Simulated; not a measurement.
Band-structure calculation of Co

- system: Co (2 atoms in the cell)
- method: DFT PBE, scalar-relativistic, plane waves, PAW, spin-polarised

The structure derives from an entry of the Crystallography Open Database. Figures and captions count atoms from 1; the log counts them from 0 in places.

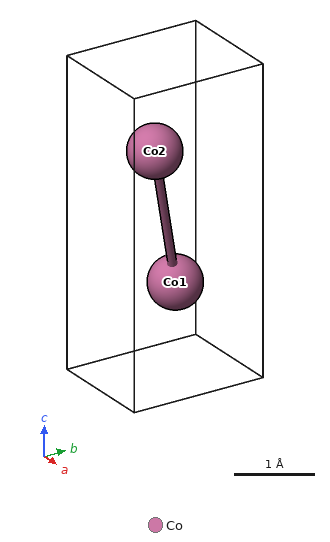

Fig. 1: The structure as given in the input (ball-and-stick view of the cell of the calculation, seen slightly off an axis; atoms are numbered from 1 in the order of the input).

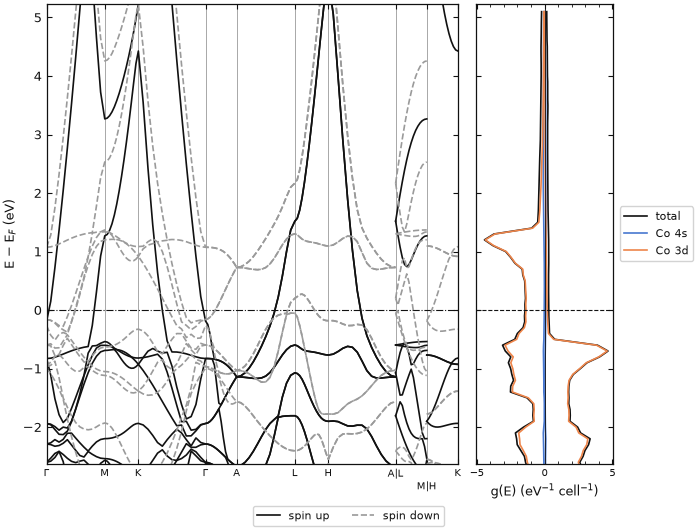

Fig. 2: Band structure along Γ–M–K–Γ–A–L–H–A|L–M|H–K and density of states (projected on Löwdin-orthogonalised atomic shells), with energies from the Fermi level. Bands cross the Fermi level: a metal at this level of theory.

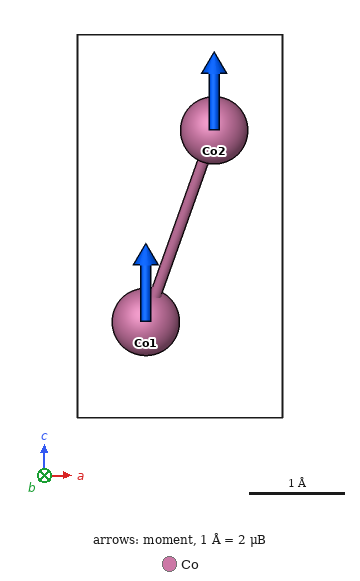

Fig. 3: Magnetic moments of the sites as blue arrows (ball-and-stick view of the cell of the calculation, along the b axis; atoms are numbered from 1 in the order of the input); small moments hardly show. The run is collinear, so the axis drawn is arbitrary. Site moments: Co1, Co2 (1.68 μB). They are counted near the atoms and needn't add up to the moment of the cell.

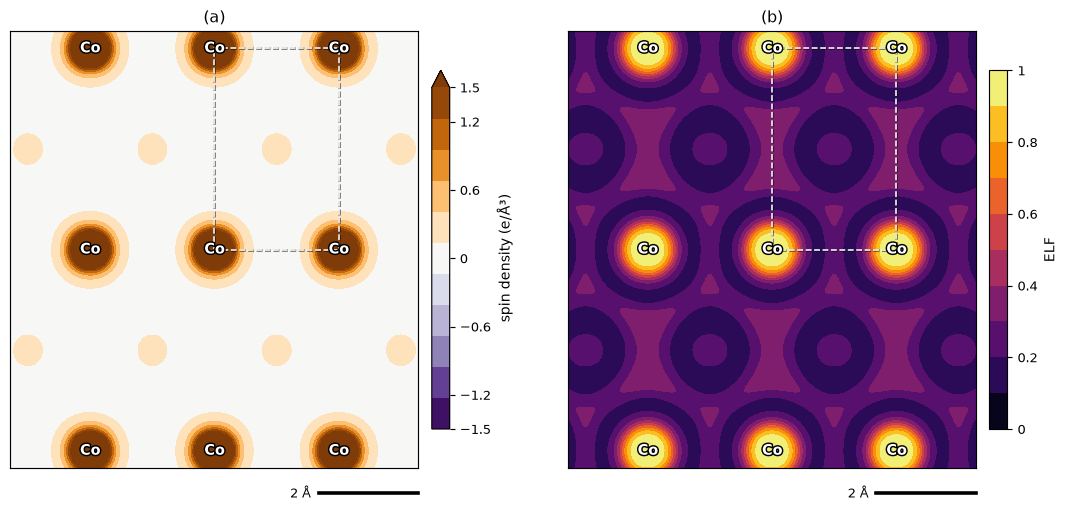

Fig. 4: (a) spin density; (b) ELF on the (100) plane of the conventional cell. The plane passes through Co nuclei. Co–Co (2.49 Å): the ELF is about 0.25 at the midpoint; no shared electron pair. The strong features right at Co lie inside the PAW spheres (semicore, d or f shells) and say nothing about bonding. The cell of the calculation (2 atoms) carries 3.2 μB net. The plotted fields are those of the smooth pseudo-waves, so they aren't physical inside the PAW spheres.

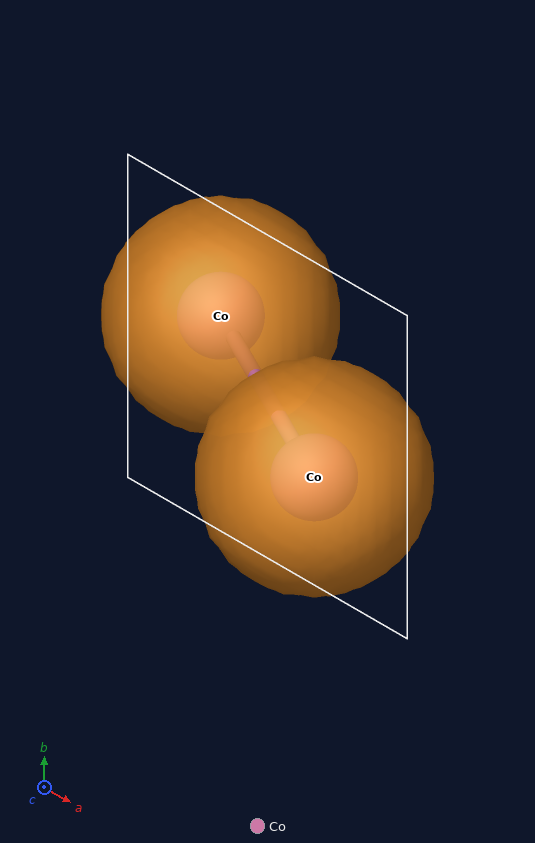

Fig. 5: Isosurface of the valence pseudo-density at 0.6 e/Å³ (orange), seen along the c axis. Sticks mark near contacts. The outline is the cell set on symmetry axes. At this value the density breaks into separate islands; it holds about 85 % of the electrons treated as valence (semicore included). It is pinched off along the Co–Co (2.48 Å) contacts. On the grid the lowest density along these lines, outside the cores, is 0.34 e/Å³ (Co–Co, 2.48 Å).

These pictures come from the run below.

## The input
```yaml
crystal:
  lattice:
    - [2.4922744508, 0.0, 0.0]
    - [-1.2461372254, 2.1583729876, 0.0]
    - [0.0, 0.0, 4.0336831007]
  atoms:
    - { symbol: Co, position: [0.3333333333, 0.6666666667, 0.25], spin: 1.84 }
    - { symbol: Co, position: [0.6666666667, 0.3333333333, 0.75], spin: 1.84 }
basis:
  ecutwfc: 420
kpoints:
  mp_grid: { grid: [18, 18, 10] }
  band_path:
    path:
      - [[0.0, 0.0, 0.0], [0.5, 0.0, 0.0], [0.33333333, 0.33333333, 0.0], [0.0, 0.0, 0.0], [0.0, 0.0, 0.5], [0.5, 0.0, 0.5], [0.33333333, 0.33333333, 0.5], [0.0, 0.0, 0.5]]
      - [[0.5, 0.0, 0.5], [0.5, 0.0, 0.0]]
      - [[0.33333333, 0.33333333, 0.5], [0.33333333, 0.33333333, 0.0]]
    npoints: 14
hamiltonian:
  xc: pbe
scf:
  occupations: { method: gaussian, width: 0.1 }
  n_extra_bands: 6
output:
  forces: true
  stress: true
  eigenvalues: true
  populations: true
  dos: { projected: true, de: 0.02, nscf_kmesh: { grid: [27, 27, 15] } }
  bader: true
  write_density: true
  write_potential: true
  elf: true
  volumetric_format: npy
magnetization:
  spin_polarized: true
checkpoint:
  read: start.run
  write: ck
  compress: false
  write_wavefunctions: false
  write_every: 100000
```

Launch command:
```bash
dft run input.yaml --threads 1 --pin off --max-ram 2560MiB --backend cpu --events-out ev --progress --plain --runs-dir out
```

## Log
```
Warning: checkpoint.read: spin seed differs: saved 7efa60c9f554…, current eae84372b392…; the loaded state replaces the seed-built initial guess (but the starting_ns of a DFT+U solve that opens without the state's occupation matrices), so the run may converge into the producing seed's basin, or, where the symmetry group that follows from this deck's starting moments and starting_ns does not hold the saved magnetisation, lose that magnetisation at its first build. Where atoms have moved since the state was saved, this difference can also decide whether moments are moved with them. A self-consistent run of this deck without the state starts from its starting moments and, under a DFT+U term, its starting_ns
scf.n_extra_bands = 6 over 17 filled bands (N_el = 34.0): the run solves 23 bands
Engine: dft, aarch64-unknown-linux-gnu
Pseudopotentials: kind: paw
Pseudopotential: Co, paw, valence charge 17, recommended cutoff 420 eV (normal), Co.paw
Functional definition: PBE
  parameter kappa = 0.804
  parameter beta = 0.06672455060314922
  exchange = pbe_x(kappa = kappa, mu = beta*pi^2/3)
  correlation = pbe_c(beta = beta)
Crystal: 2 atoms, lattice volume = 21.698 Å³
Basis set: ecut = 420 eV, 403 PW (Γ), exchange–correlation on 36×36×54 points (8 copies of the dense FFT grid, shifted against one another)
Bands: 23, of which v1, the nominal top of the filled ones, is band 17 counted from 1 (16 counted from 0)
Symmetry: 24 space group operations
Space group: P63/mmc (ITA 194), of the structure as read, at distance tolerance 2.8e-5 Å
Magnetic group: BNS 194.263 (UNI 1493), of the structure as read, at distance tolerance 2.8e-5 Å
k-points: 222 of 3240
Non-local potential: Co, projectors of the file, l = 0: 3, l = 1: 2, l = 2: 3, l = 3: 1
PAW form: soft (Blöchl's): semilocal exchange-correlation on the pseudo side does not see the compensation charge
PAW one-centre angular grid: Co, 590 points (default); XC on 64 Gauss nodes
Initial density: read from a saved state, or passed on in memory by an earlier SCF of this step, an earlier step, the calling program or the single point that the run made first
Stability of the state it starts from, as read at its close in the collinear treatment: not read negative (Ritz values of 1 − χ₀K, real part plus size of imaginary part, from 0.37 to 0.68, by its mixing steps under the symmetry group of the SCF that read it); its run was given moments
Starting moments: Σ|m| = 3.68 μB on 2 of 2 sites; this step starts from the density that it was given
Initial wavefunctions: pseudopotential atomic-orbital guess
Functional: x = pbe(κ = 0.804, μ = 0.2195149727645171), c = pbe(β = 0.06672455060314922)
iter 1 solved again at ethr=3.19e-9 eV; its pass at ethr=3.10e-3 eV (dr2=1.08e-6 eV) is discarded
SCF iter   1: F=—  HF=-10252.309177 eV  |F-HF|=—  |Δ(HF+E_count)|=         —  Δρ=3.13e-7 (↑3.13e-7 ↓2.33e-7)  dr2=4.07e-11  dr2_m=5.39e-13  M=3.198 μB ∫|m|=3.537 μB  β_m=0.30  ethr=3.19e-9  ⟨swp⟩=4.0  Hψ=72812  notcnv=0
preconditioner: auto → none  [metal: Δε(μ)=0.008 eV  Ē_g=9.504 eV  σ=0.100 eV  W_gap=0.05  n_scr=8 (ndim 8)  ℏωp=33.8 eV  f_vac=0.000  D(μ)=1.62/eV (n_scr^D=22)]
SCF iter   2: F=-10252.309177 eV  HF=-10252.309177 eV  |F-HF|=6.00e-11  |Δ(HF+E_count)|=   3.96e-9  Δρ=3.73e-7 (↑3.73e-7 ↓3.67e-7)  dr2=6.56e-11  dr2_m=3.47e-14  M=3.198 μB ∫|m|=3.537 μB  ethr=1.00e-12  ⟨swp⟩=8.2  Hψ=56267  notcnv=0
SCF 1 converged in 2 iterations: F = -10252.309177 eV  dr2 = 6.56e-11
  greatest PAW one-centre occupation: 1.001 electrons in one spin orbital (limit 2), on the Co atom at site 1 (counted from 0), in its partial waves of l = 1
NSCF: frozen V_eff on 129 k-points
NSCF: frozen V_eff on 600 k-points
SCF converged after 2 iterations
Magnetization: 3.1984 μB (18.5992 up, 15.4008 down)
Absolute magnetization: 3.5383 μB (∫|ρ↑−ρ↓|, with the PAW one-centre terms)
Spin contamination: 0.0574 ħ² per cell (⟨S²⟩ above its minimum at these occupations)
Per-site moments (μB) at R_I (Å): [(1.6769671439602085, 1.021978814944259), (1.6769671439602083, 1.021978814944259)]
Free energy (F): -10252.309177 eV
Harris-Foulkes:  -10252.309177 eV  (|F-HF|=6.00e-11)
Internal energy: -10252.301073 eV  (E = F + TS)
E sigma→0 (E₀):  -10252.305125 eV
Entropy (-TS):   -0.008103 eV (-4.052 meV/atom)
Fermi energy:    18.701696 eV
--- Per-component energies (eV) ---
  E_band       = -487.763295
  E_kinetic    = 907.313903
  E_local      = -5664.764480  (includes V_loc(G=0)·N_el)
  E_nonlocal   = 908.190276
  E_hartree    = 2374.435609
  E_xc         = -318.033930
  E_vxc        = -410.405036  (∫ρ·V_xc dr)
  E_paw        = -3030.264471  (= ΣΔE_a)
  E_vpaw       = -976.970137  (= ΣTr[D̂ρ^β])
  E_aug_tail   = 0.000161  (compensation charges beyond the density's cutoff)
  E_ewald      = -5429.178141
  E_smearing   = -0.008103  (= −TS)
  E_closure    = -0.000000  (closes the sum)
  Σ components = -10252.309177   (vs F -10252.309177, Δ=0.00e0)
--- Forces (eV/Å), atoms counted from 1 ---
  atom   1  Co    -0.00000000    -0.00000000     0.00000000
  atom   2  Co    -0.00000000     0.00000000    -0.00000000
  max |Σ_I F_I| component: 9.25e-18 eV/Å
--- Stress (GPa, compression-positive) ---
       -0.012963       0.000000      -0.000000
        0.000000      -0.012963      -0.000000
       -0.000000      -0.000000      -0.038214
  P = ⅓ Tr σ = -0.0214 GPa (-0.214 kbar)
--- Band table (eV; the first three rows and the last of 444) ---
  k-point 0 ↑: bands = ["-77.3657", "-77.3087", "-40.7631", "-40.4820", "-40.4820", "-40.4342", "-40.4342", "-40.4337", "9.6762", "13.5160", "16.0753", "16.0985", "16.0985", "16.4134", "16.4134", "16.7641", "16.7641", "17.8741", "17.8741", "18.5137", "24.9885", "40.4794", "42.8863"]
  k-point 1 ↑: bands = ["-77.3643", "-77.3101", "-40.7551", "-40.4808", "-40.4808", "-40.4418", "-40.4354", "-40.4354", "9.7774", "13.4947", "16.0488", "16.0696", "16.0696", "16.3853", "16.3853", "16.8292", "16.8292", "17.8691", "17.8691", "18.1063", "25.5945", "40.4452", "42.9730"]
  k-point 2 ↑: bands = ["-77.3603", "-77.3141", "-40.7320", "-40.4774", "-40.4774", "-40.4656", "-40.4388", "-40.4388", "10.0765", "13.4007", "15.9752", "16.0161", "16.0161", "16.3103", "16.3103", "16.9874", "16.9874", "17.2398", "17.8474", "17.8474", "27.0832", "40.1620", "41.2672"]
  k-point 221 ↓: bands = ["-75.2423", "-75.2423", "-38.7000", "-38.7000", "-38.6277", "-38.6277", "-38.4812", "-38.4812", "16.0747", "16.0747", "16.1520", "16.1520", "16.9255", "16.9255", "18.5198", "18.5198", "19.7972", "19.7972", "24.9766", "24.9766", "26.6718", "26.6718", "28.8397"]
--- Löwdin populations: 2 sites ---
  site symbol       q [e]    m [muB]
     0     Co     16.7813     1.6655
     1     Co     16.7813     1.6655
  spilling = 0.012867 (of n_electrons = 34.000000)
--- Bader charges: 2 sites ---
  site symbol  charge [e]  shift [e]    m [muB]
     0     Co      0.0000     0.0000     1.5992
     1     Co      0.0000     0.0000     1.5992
  estimated error of the sums over rays = 1.8e-5 e
```

## File bader_charges.tsv
```
# site	symbol	x_ang	y_ang	z_ang	partial_charge_e	electrons	volume_ang3	relative_density_drop	shared_charge_e	partial_wave_shift_e	spin_moment_mub
# quadrature_error_electrons = 1.8e-5
0	Co	0.0000	1.4389	1.0084	0.00000	27.00000	10.85	-	0.00000	0.00000	1.59918
1	Co	1.2461	0.7195	3.0253	0.00000	27.00000	10.85	-	0.00000	0.00000	1.59918
```

## File populations.tsv
```
# site	symbol	l	j	q_up	q_dn
# orbitals = lowdin
# n_electrons = 34.000000
# spilling = 0.012867
0	Co	0_3S	-	0.993640	0.993966
0	Co	0_4S	-	0.457088	0.497687
0	Co	1_3P	-	2.998769	2.998737
0	Co	2_3D	-	4.773904	3.067467
1	Co	0_3S	-	0.993640	0.993966
1	Co	0_4S	-	0.457088	0.497687
1	Co	1_3P	-	2.998769	2.998737
1	Co	2_3D	-	4.773904	3.067467
```

## Results in brief

| quantity | value |
| --- | --- |
| outcome | converged |
| space group (tolerance 0.01 Å) | P6₃/mmc (194) |
| electrons treated | 34 |
| free energy | −10252.3092 eV |
| Fermi energy | 18.702 eV |
| gap on the k-point mesh | none (metallic) |
| net moment of the cell | 3.20 μB |
| integrated absolute moment | 3.54 μB |
| pressure | −0.02 GPa |
| largest force (length of the vector) | under 0.001 eV/Å |
| hardware | 1 thread of Arm Neoverse V2, 24 GiB of memory available, shared host |
| wall time | 37 s |
| peak memory | 0.47 GiB |

## Remarks

Warnings of the run: no lower state was ruled out.
